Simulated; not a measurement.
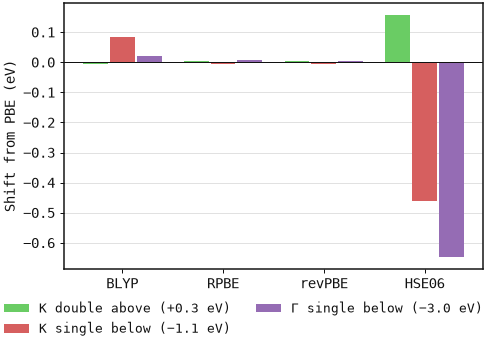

Levels near the Fermi level of hcp Zr, space group P6_3/mmc (No. 194), 2 atoms in the cell (a = 3.232 Å, c = 5.147 Å (hexagonal axes)), a metal, by five methods on one cell, as shifts from PBE. Each level is counted from the Fermi level of its run and named by k point, degeneracy (spin aside) and side; the legend gives its PBE energy.

> Which method departs most from PBE, and how?

HSE06: it moves K double above by +0.16 eV, K single below by −0.46 eV and Γ single below by −0.65 eV. Exact exchange pushes filled levels down from the Fermi level and so widens the occupied bands. At these levels the other methods stay within 0.08 eV of PBE.

| method | K double above (eV) | K single below (eV) | Γ single below (eV) |
| --- | --- | --- | --- |
| BLYP | 0.25 | −1.06 | −3.02 |
| PBE | 0.25 | −1.15 | −3.04 |
| RPBE | 0.26 | −1.15 | −3.04 |
| revPBE | 0.26 | −1.15 | −3.04 |
| HSE06 | 0.41 | −1.61 | −3.69 |

Settings. BLYP: built-in PAW, 9×9×5 k mesh, 420 eV cutoff, Fermi-Dirac smearing of 0.05 eV. PBE: built-in PAW, 9×9×5 k mesh, 420 eV cutoff, Fermi-Dirac smearing of 0.05 eV. RPBE: RPBE with D4 dispersion, built-in PAW, 9×9×5 k mesh, 420 eV cutoff, Fermi-Dirac smearing of 0.05 eV. revPBE: built-in PAW, 9×9×5 k mesh, 420 eV cutoff, Fermi-Dirac smearing of 0.05 eV. HSE06: built-in PAW, 6×6×4 k mesh, 420 eV cutoff, Fermi-Dirac smearing of 0.05 eV. No run carries moments or holds spin-orbit coupling.

BLYP, RPBE, revPBE and HSE06: the PAW data sets were made with another functional. BLYP, PBE, RPBE and revPBE: the k mesh is thin for a metal, so its Fermi level is uncertain. HSE06: the k mesh is coarse, so the values aren't converged, least of all with exact exchange. The meshes or smearings differ, which moves the Fermi levels.

Wall-clock times with 2 atoms in the input: PBE single point, 0.81 s on 2 threads; RPBE+D4 single point, 0.91 s on 2 threads; revPBE band structure, 3.7 s on 2 threads; BLYP band structure, 3.9 s on 2 threads; HSE06 single point, 19 s on one NVIDIA H100 GPU, with 2 threads. They ran on 2 threads of various AMD EPYC, Arm Neoverse and Intel Xeon processors, plus one NVIDIA H100 GPU for one of the runs. This isn't a like-for-like benchmark. The hosts were shared, so the times are rough. The program was a development build.
